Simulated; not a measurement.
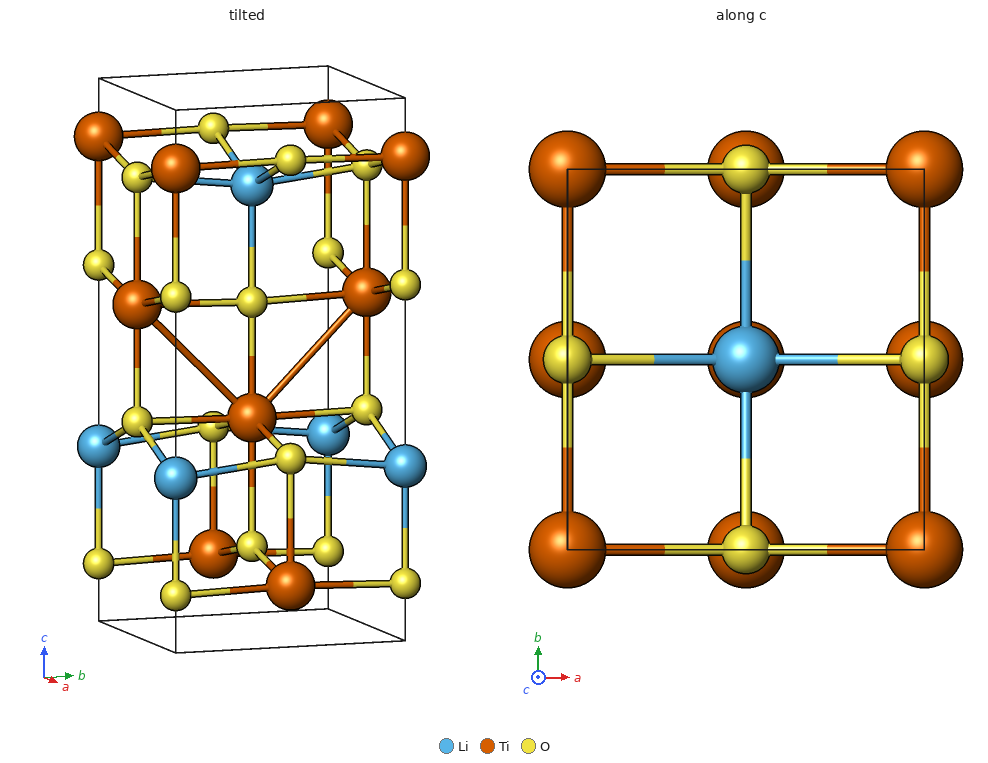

This ball-and-stick model is shown slightly off an axis and along the c axis. The frame is the conventional unit cell; atoms at its boundary are shown with their periodic copies. Cell: a = 3.82 Å, b = 4.07 Å, c = 9.16 Å, α = 90.00°, β = 90.00°, γ = 90.00°.

The cell started as a structure listed in the Materials Project. Earlier steps of the study may have refined or changed the cell and positions. It went into a calculation with the program.

Caption:

The material is LiTi₂O₄. The lattice is body-centred orthorhombic and the space group Imm2 (No. 44). One cell contains 2 Li, 4 Ti, 8 O, 14 atoms in all. About every Li there are five O in a distorted trigonal bipyramidal arrangement at about 2.0 Å. Some metal-metal contacts may not be counted. The bonds build a three-dimensional framework.

The calculation: unnamed code, DFT r2SCAN, scalar-relativistic, plane waves, PAW, with a kinetic-energy cutoff of 500 eV, k-points about 0.16 Å⁻¹ apart, Gaussian smearing of 0.1 eV, no spin polarisation.

What is the band gap, if any?

No gap: in this calculation bands cross the Fermi level.

What net charge does each kind of atom have (Bader)?

Li +0.90 e; Ti +2.18 e; O -1.36 to -1.24 e.

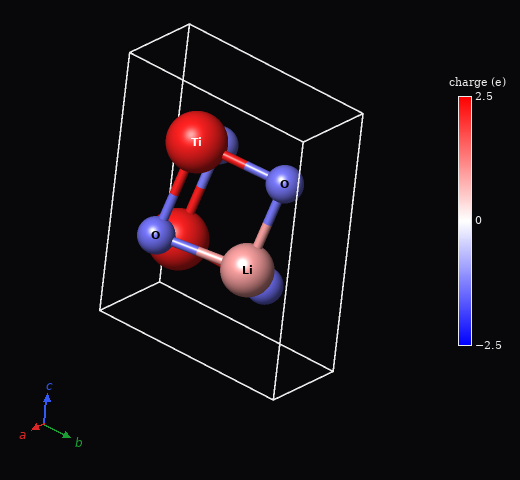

The atoms coloured by those charges. The run's cell of 7 atoms is drawn in a reduced setting, so axes and origin can differ from the first picture.

Does this geometry sit at a stationary point of the energy?

No. The largest force is 0.11 eV/Å, on O. The pressure is -4.4 GPa, so the cell would contract.

Run time: the r2SCAN single point behind this (7 atoms in its input) took 2.5 min of wall time on 4 threads of Intel Xeon at 2.7 GHz, with a peak memory of 2.2 GiB. Launch command: `dft run input.yaml --threads 4 --pin off --max-ram 8192MiB --backend cpu --events-out ev --progress --plain --runs-dir out`. The host was shared, so the time is rough. The program was a development build.
